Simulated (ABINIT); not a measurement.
Run report: SnS, phonon calculation (part 3 of 3)

The same run, continued: SnS (F-43m, 2 atoms in the cell); Kohn-Sham DFT of a periodic cell, PBE, JTH PAW PBE v2.0, no spin polarisation (ABINIT 10.8.3); cutoff 435.38 eV, 4×4×4 k-mesh, fixed occupations. The structure derives from a Materials Project entry.

Geometry of the input (Å; fractional positions):
```
0.0000  3.2651  3.2651
3.2651  0.0000  3.2651
3.2651  3.2651  0.0000
Sn 0.0000  0.0000  0.0000
S  0.2500  0.2500  0.2500
```

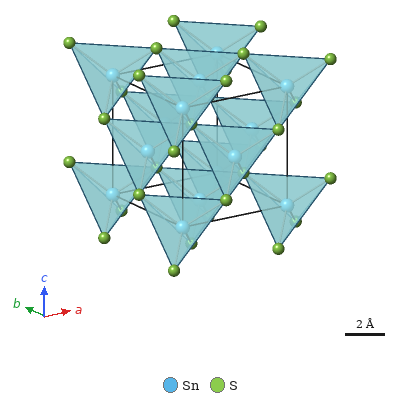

*The structure (polyhedral view of the cell 4 times as large as that of the calculation, set on its symmetry axes, seen at an oblique angle; polyhedra are completed across the faces of the cell).*

Log, continued
```
 2DEtotal=   -0.2090075980E+02 Ha. Also 2DEtotal=   -0.568738647710E+03 eV
    (  non-var. 2DEtotal :   -2.0900759795E+01 Ha)
================================================================================

 ---- first-order wavefunction calculations are completed ----

 respfn : d/dk was computed, but no 2DTE, so no DDB output.

================================================================================
== DATASET  3 ==================================================================

--- !DatasetInfo
iteration_state: {dtset: 3, }
dimensions: {natom: 2, nkpt: 128, mband: 10, nsppol: 1, nspinor: 1, nspden: 1, mpw: 1444, }
cutoff_energies: {ecut:  16.0, pawecutdg:  32.0, }
electrons: {nelect:   2.00000000E+01, charge:   0.00000000E+00, occopt:   1.00000000E+00, tsmear:   1.00000000E-02, }
meta: {optdriver: 1, rfelfd: 3, rfphon: 1, }
...

 mkfilename : getwfk/=0, take file _WFK from output of DATASET   1.

 mkfilename : getddk/=0, take file _1WF from output of DATASET   2.

 Exchange-correlation functional for the present dataset will be:
  GGA: Perdew-Burke-Ernzerhof functional - ixc=11
  J.P.Perdew, K.Burke, M.Ernzerhof, PRL 77, 3865 (1996)

 Real(R)+Recip(G) space primitive vectors, cartesian coordinates (Bohr,Bohr^-1):
 R(1)=  0.0000000  6.1702241  6.1702241  G(1)= -0.0810343  0.0810343  0.0810343
 R(2)=  6.1702241  0.0000000  6.1702241  G(2)=  0.0810343 -0.0810343  0.0810343
 R(3)=  6.1702241  6.1702241  0.0000000  G(3)=  0.0810343  0.0810343 -0.0810343
 Unit cell volume ucvol=  4.6982142E+02 bohr^3
 Angles (23,13,12)=  6.00000000E+01  6.00000000E+01  6.00000000E+01 degrees
 setup1 : take into account q-point for computing boxcut.

 Coarse grid specifications (used for wave-functions):

 getcut: wavevector=  0.0000  0.0000  0.0000  ngfft=  32  32  32
         ecut(hartree)=     16.000   => boxcut(ratio)=   2.03661

 Fine grid specifications (used for densities):

 getcut: wavevector=  0.0000  0.0000  0.0000  ngfft=  48  48  48
         ecut(hartree)=     32.000   => boxcut(ratio)=   2.16016
--------------------------------------------------------------------------------

-open ddk wf file :runo_DS2_1WF7
-open ddk wf file :runo_DS2_1WF8
-open ddk wf file :runo_DS2_1WF9

 ==>  initialize data related to q vector <==

 The list of irreducible perturbations for this q vector is:
    1)    idir= 1    ipert=   1
    2)    idir= 1    ipert=   2
    3)    idir= 1    ipert=   4

================================================================================

 The perturbation idir=   2  ipert=   1 is
 symmetric of a previously calculated perturbation.
 So, its SCF calculation is not needed.

 The perturbation idir=   3  ipert=   1 is
 symmetric of a previously calculated perturbation.
 So, its SCF calculation is not needed.

 The perturbation idir=   2  ipert=   2 is
 symmetric of a previously calculated perturbation.
 So, its SCF calculation is not needed.

 The perturbation idir=   3  ipert=   2 is
 symmetric of a previously calculated perturbation.
 So, its SCF calculation is not needed.

 The perturbation idir=   2  ipert=   4 is
 symmetric of a previously calculated perturbation.
 So, its SCF calculation is not needed.

 The perturbation idir=   3  ipert=   4 is
 symmetric of a previously calculated perturbation.
 So, its SCF calculation is not needed.

--------------------------------------------------------------------------------
 Perturbation wavevector (in red.coord.)   0.000000  0.000000  0.000000
 Perturbation : displacement of atom   1   along direction   1
 Found     2 symmetries that leave the perturbation invariant.
 symkpt : the number of k-points, thanks to the symmetries,
 is reduced to    72 .

--------------------------------------------------------------------------------

--------------------------------------------------------------------------------

 Initialisation of the first-order wave-functions :
  ireadwf=   0

--- !BeginCycle
iteration_state: {dtset: 3, }
solver: {iscf: 7, nstep: 80, nline: 4, wfoptalg: 10, }
tolerances: {tolvrs: 1.00E-09, }
...

     iter   2DEtotal(Ha)        deltaE(Ha) residm    vres2
-ETOT  1   4402.4202157290      3.857E+03 4.672E+01 1.534E+07
 ETOT  2   112.99199795082     -4.289E+03 3.414E+01 2.061E+05
 ETOT  3   7.1579106231197     -1.058E+02 1.376E+01 1.491E+04
 ETOT  4   2.2045882095012     -4.953E+00 3.353E-01 1.639E+03
 ETOT  5   1.9056271434515     -2.990E-01 2.019E-01 3.950E+02
 ETOT  6   1.8172330212278     -8.839E-02 2.228E-02 3.794E+01
 ETOT  7   1.8069845568738     -1.025E-02 3.935E-03 4.103E+00
 ETOT  8   1.8059350140206     -1.050E-03 9.524E-04 8.134E-01
 ETOT  9   1.8056730754574     -2.619E-04 1.222E-04 5.996E-02
 ETOT 10   1.8056429308858     -3.014E-05 4.741E-05 8.445E-03
 ETOT 11   1.8056369622977     -5.969E-06 5.112E-06 1.198E-03
 ETOT 12   1.8056358057797     -1.157E-06 2.104E-06 2.136E-04
 ETOT 13   1.8056355818557     -2.239E-07 2.059E-07 3.153E-05
 ETOT 14   1.8056355383473     -4.351E-08 9.086E-08 7.144E-06
 ETOT 15   1.8056355294070     -8.940E-09 7.903E-09 8.618E-07
 ETOT 16   1.8056355278827     -1.525E-09 3.609E-09 1.519E-07
 ETOT 17   1.8056355276062     -2.765E-10 2.980E-10 2.142E-08
 ETOT 18   1.8056355275298     -7.651E-11 1.376E-10 3.921E-09
 ETOT 19   1.8056355274434     -8.674E-11 1.141E-11 5.305E-10

 At SCF step   19       vres2   =  5.31E-10 < tolvrs=  1.00E-09 =>converged.
-open ddk wf file :runo_DS2_1WF7
-open ddk wf file :runo_DS2_1WF8
-open ddk wf file :runo_DS2_1WF9
================================================================================

 ----iterations are completed or convergence reached----

 Mean square residual over all n,k,spin=   29.195E-15; max=  11.410E-12

 2DEtotal=    0.1805635527E+01 Ha. Also 2DEtotal=    0.491338457567E+02 eV
    (2DErelax=   -5.4372052521E+02 Ha. 2DEnonrelax=    5.4552616073E+02 Ha)
    (  non-var. 2DEtotal :    1.8056310582E+00 Ha)

--------------------------------------------------------------------------------
 Perturbation wavevector (in red.coord.)   0.000000  0.000000  0.000000
 Perturbation : displacement of atom   2   along direction   1
 Found     2 symmetries that leave the perturbation invariant.
 symkpt : the number of k-points, thanks to the symmetries,
 is reduced to    72 .

--------------------------------------------------------------------------------

--------------------------------------------------------------------------------

 Initialisation of the first-order wave-functions :
  ireadwf=   0

--- !BeginCycle
iteration_state: {dtset: 3, }
solver: {iscf: 7, nstep: 80, nline: 4, wfoptalg: 10, }
tolerances: {tolvrs: 1.00E-09, }
...

     iter   2DEtotal(Ha)        deltaE(Ha) residm    vres2
-ETOT  1   212.24620751116     -1.442E+02 7.377E+00 9.485E+05
 ETOT  2   5.4404722434251     -2.068E+02 9.421E-01 1.820E+04
 ETOT  3   2.4957581949012     -2.945E+00 9.441E-02 2.753E+03
 ETOT  4   2.1048491497551     -3.909E-01 2.080E-03 1.553E+02
 ETOT  5   2.0936572546899     -1.119E-02 1.224E-03 1.756E+01
 ETOT  6   2.0926084306536     -1.049E-03 5.319E-05 1.639E+00
 ETOT  7   2.0925472083925     -6.122E-05 1.522E-05 1.737E-01
 ETOT  8   2.0925414803179     -5.728E-06 2.255E-06 2.164E-02
 ETOT  9   2.0925404155979     -1.065E-06 5.219E-07 2.645E-03
 ETOT 10   2.0925401695209     -2.461E-07 8.652E-08 2.567E-04
 ETOT 11   2.0925401455892     -2.393E-08 2.827E-08 3.046E-05
 ETOT 12   2.0925401410439     -4.545E-09 5.355E-09 3.470E-06
 ETOT 13   2.0925401401130     -9.309E-10 1.459E-09 4.484E-07
 ETOT 14   2.0925401398919     -2.211E-10 2.906E-10 5.196E-08
 ETOT 15   2.0925401398656     -2.626E-11 7.174E-11 7.529E-09
 ETOT 16   2.0925401398367     -2.888E-11 1.504E-11 1.161E-09
 ETOT 17   2.0925401398595      2.274E-11 3.700E-12 2.349E-10

 At SCF step   17       vres2   =  2.35E-10 < tolvrs=  1.00E-09 =>converged.
-open ddk wf file :runo_DS2_1WF7
-open ddk wf file :runo_DS2_1WF8
-open ddk wf file :runo_DS2_1WF9
================================================================================

 ----iterations are completed or convergence reached----

 Mean square residual over all n,k,spin=   15.783E-15; max=  37.001E-13

 2DEtotal=    0.2092540140E+01 Ha. Also 2DEtotal=    0.569409179809E+02 eV
    (2DErelax=   -3.5431129365E+02 Ha. 2DEnonrelax=    3.5640383379E+02 Ha)
    (  non-var. 2DEtotal :    2.0925407889E+00 Ha)

--------------------------------------------------------------------------------
 Perturbation wavevector (in red.coord.)   0.000000  0.000000  0.000000
 Perturbation : homogeneous electric field along direction   1
 The set of symmetries contains only one element for this perturbation.
 symkpt : not enough symmetry to change the number of k points.

--------------------------------------------------------------------------------

--------------------------------------------------------------------------------

 Initialisation of the first-order wave-functions :
  ireadwf=   0

--- !BeginCycle
iteration_state: {dtset: 3, }
solver: {iscf: 7, nstep: 80, nline: 4, wfoptalg: 10, }
tolerances: {tolvrs: 1.00E-09, }
...

     iter   2DEtotal(Ha)        deltaE(Ha) residm    vres2
-ETOT  1  -196.72927629177     -1.967E+02 1.336E+01 1.622E+05
 ETOT  2  -233.48601774854     -3.676E+01 7.764E-01 4.717E+03
 ETOT  3  -234.56157548472     -1.076E+00 2.918E-01 3.754E+02
 ETOT  4  -234.64168715709     -8.011E-02 8.061E-03 2.660E+01
 ETOT  5  -234.64856720401     -6.880E-03 3.561E-03 3.489E+00
 ETOT  6  -234.64956039932     -9.932E-04 2.145E-04 7.873E-01
 ETOT  7  -234.64976051680     -2.001E-04 1.217E-04 1.204E-01
 ETOT  8  -234.64979280645     -3.229E-05 1.118E-05 1.677E-02
 ETOT  9  -234.64979907008     -6.264E-06 4.802E-06 2.404E-03
 ETOT 10  -234.64980029982     -1.230E-06 5.561E-07 4.701E-04
 ETOT 11  -234.64980056270     -2.629E-07 2.165E-07 7.785E-05
 ETOT 12  -234.64980061981     -5.711E-08 2.946E-08 1.558E-05
 ETOT 13  -234.64980063244     -1.263E-08 1.102E-08 3.047E-06
 ETOT 14  -234.64980063526     -2.821E-09 1.630E-09 5.735E-07
 ETOT 15  -234.64980063589     -6.322E-10 6.017E-10 1.067E-07
 ETOT 16  -234.64980063604     -1.455E-10 9.141E-11 2.518E-08
 ETOT 17  -234.64980063607     -3.214E-11 3.357E-11 4.606E-09
 ETOT 18  -234.64980063608     -1.253E-11 5.220E-12 1.014E-09
 ETOT 19  -234.64980063609     -1.791E-12 1.895E-12 1.931E-10

 At SCF step   19       vres2   =  1.93E-10 < tolvrs=  1.00E-09 =>converged.
-open ddk wf file :runo_DS2_1WF7
-open ddk wf file :runo_DS2_1WF8
-open ddk wf file :runo_DS2_1WF9
================================================================================

 ----iterations are completed or convergence reached----

 Mean square residual over all n,k,spin=   10.211E-15; max=  18.955E-13

 2DEtotal=   -0.2346498006E+03 Ha. Also 2DEtotal=   -0.638514635765E+04 eV
    (  non-var. 2DEtotal :   -2.3464979934E+02 Ha)
================================================================================

 ---- first-order wavefunction calculations are completed ----

 ==> Compute Derivative Database <==
 The violation of the charge neutrality conditions
 by the effective charges is as follows :
    atom        electric field
 displacement     direction
       1               1        0.044991        0.000000
       1               2        0.000000        0.000000
       1               3        0.000000        0.000000
       2               1        0.000000        0.000000
       2               2        0.044991        0.000000
       2               3       -0.000000        0.000000
       3               1       -0.000000        0.000000
       3               2       -0.000000        0.000000
       3               3        0.044991        0.000000

 Effective charge tensors after
 imposition of the charge neutrality (if requested by user),
 and eventual restriction to some part :
   atom    displacement
         1         1    2.476787E+00    4.436572E-12    9.978136E-14
         1         2    4.378115E-12    2.476787E+00   -4.582545E-12
         1         3   -3.936375E-14   -4.618649E-12    2.476787E+00
         2         1   -2.476787E+00   -4.436572E-12   -9.978136E-14
         2         2   -4.378115E-12   -2.476787E+00    4.582545E-12
         2         3    3.936375E-14    4.618649E-12   -2.476787E+00
 Now, the imaginary part of the dynamical matrix is zeroed

  Dynamical matrix, in cartesian coordinates,
   if specified in the inputs, asr has been imposed
     j1       j2             matrix element
  dir pert dir pert     real part    imaginary part

   1    1   1    1         0.0209682209         0.0000000000
   1    1   1    2        -0.0209682209         0.0000000000

   2    1   2    1         0.0209682209         0.0000000000
   2    1   2    2        -0.0209682209         0.0000000000

   3    1   3    1         0.0209682209         0.0000000000
   3    1   3    2        -0.0209682209         0.0000000000

   1    2   1    1        -0.0209682229         0.0000000000
   1    2   1    2         0.0209682229         0.0000000000

   2    2   2    1        -0.0209682229         0.0000000000
   2    2   2    2         0.0209682229         0.0000000000

   3    2   3    1        -0.0209682229         0.0000000000
   3    2   3    2         0.0209682229         0.0000000000

  Dielectric tensor, in cartesian coordinates,
     j1       j2             matrix element
  dir pert dir pert     real part    imaginary part

   1    4   1    4         9.0700851108        -0.0000000000

   2    4   2    4         9.0700851108        -0.0000000000

   3    4   3    4         9.0700851108        -0.0000000000

  Effective charges, in cartesian coordinates,
  (from electric field response)
   if specified in the inputs, charge neutrality has been imposed
     j1       j2             matrix element
  dir pert dir pert     real part    imaginary part

   1    1   1    4         2.4767865326         0.0000000000
   1    2   1    4        -2.4767865326         0.0000000000

   2    1   2    4         2.4767865327         0.0000000000
   2    2   2    4        -2.4767865327         0.0000000000

   3    1   3    4         2.4767865325         0.0000000000
   3    2   3    4        -2.4767865325         0.0000000000

  Effective charges, in cartesian coordinates,
  (from phonon response)
   if specified in the inputs, charge neutrality has been imposed
     j1       j2             matrix element
  dir pert dir pert     real part    imaginary part

   1    4   1    1         2.4767863129         0.0000000000

   2    4   2    1         2.4767863130         0.0000000000

   3    4   3    1         2.4767863128         0.0000000000

   1    4   1    2        -2.4767863129         0.0000000000

   2    4   2    2        -2.4767863130         0.0000000000

   3    4   3    2        -2.4767863128         0.0000000000

  Warning: The rigid-atom proper piezoelectric tensor
  from  electric field response requires nsym=1

  Phonon wavevector (reduced coordinates) :  0.00000  0.00000  0.00000
 Phonon energies in Hartree :
   0.000000E+00  0.000000E+00  0.000000E+00  6.749954E-04  6.749954E-04
   6.749954E-04
 Phonon frequencies in cm-1    :
   0.000000E+00  0.000000E+00  0.000000E+00  1.481444E+02  1.481444E+02
   1.481444E+02

  Phonon at Gamma, with non-analyticity in the
  direction (cartesian coordinates)  1.00000  0.00000  0.00000
 Phonon energies in Hartree :
   0.000000E+00  0.000000E+00  0.000000E+00  6.749954E-04  6.749954E-04
   9.212494E-04
 Phonon frequencies in cm-1    :
   0.000000E+00  0.000000E+00  0.000000E+00  1.481444E+02  1.481444E+02
   2.021909E+02

  Phonon at Gamma, with non-analyticity in the
  direction (cartesian coordinates)  0.00000  1.00000  0.00000
 Phonon energies in Hartree :
   0.000000E+00  0.000000E+00  0.000000E+00  6.749954E-04  6.749954E-04
   9.212494E-04
 Phonon frequencies in cm-1    :
   0.000000E+00  0.000000E+00  0.000000E+00  1.481444E+02  1.481444E+02
   2.021909E+02

  Phonon at Gamma, with non-analyticity in the
  direction (cartesian coordinates)  0.00000  0.00000  1.00000
 Phonon energies in Hartree :
   0.000000E+00  0.000000E+00  0.000000E+00  6.749954E-04  6.749954E-04
   9.212494E-04
 Phonon frequencies in cm-1    :
   0.000000E+00  0.000000E+00  0.000000E+00  1.481444E+02  1.481444E+02
   2.021909E+02

== END DATASET(S) ==============================================================
================================================================================

 -outvars: echo values of variables after computation  --------
            acell      8.7260146589E+00  8.7260146589E+00  8.7260146589E+00 Bohr
           etotal1    -8.0049354167E+01
           etotal2    -2.0900759798E+01
           etotal3    -2.3464980064E+02
            fcart1     4.2616545070E-32 -4.2616545070E-32  4.2616545070E-32
                      -4.2616545070E-32  4.2616545070E-32 -4.2616545070E-32
            fcart3     0.0000000000E+00  0.0000000000E+00  0.0000000000E+00
                       0.0000000000E+00  0.0000000000E+00  0.0000000000E+00
            rprim      0.0000000000E+00  7.0710678120E-01  7.0710678120E-01
                       7.0710678120E-01  0.0000000000E+00  7.0710678120E-01
                       7.0710678120E-01  7.0710678120E-01  0.0000000000E+00
           strten1     1.2029281902E-05  1.2029281902E-05  1.2029281902E-05
                       0.0000000000E+00  0.0000000000E+00  0.0000000000E+00
           strten3     0.0000000000E+00  0.0000000000E+00  0.0000000000E+00
                       0.0000000000E+00  0.0000000000E+00  0.0000000000E+00
           xangst      0.0000000000E+00  0.0000000000E+00  0.0000000000E+00
                       1.6325709989E+00  1.6325709989E+00  1.6325709989E+00
             xred      0.0000000000E+00  0.0000000000E+00  0.0000000000E+00
                       2.5000000000E-01  2.5000000000E-01  2.5000000000E-01
 Calculation completed.
```

Key numbers

- outcome: converged
- space group (tolerance 0.01 Å): F-43m (216)
- electrons treated: 20
- free energy: −2178.2539 eV
- Fermi energy of the self-consistent step: 2.721 eV
- pressure: −0.35 GPa
- largest force (length of the vector): under 0.001 eV/Å
- ε∞ (xx, yy, zz): 9.07, 9.07, 9.07
- Born charges (mean of the diagonal): Sn1 (2.48 e); S2 (−2.48 e)
- hardware: 1 thread of Intel Xeon (Sapphire Rapids), 64 GiB of memory available, shared host
- wall time: 8.1 min
- peak memory: 0.47 GiB

Notes

Points of doubt noted for this run: cutoff too low for stress.
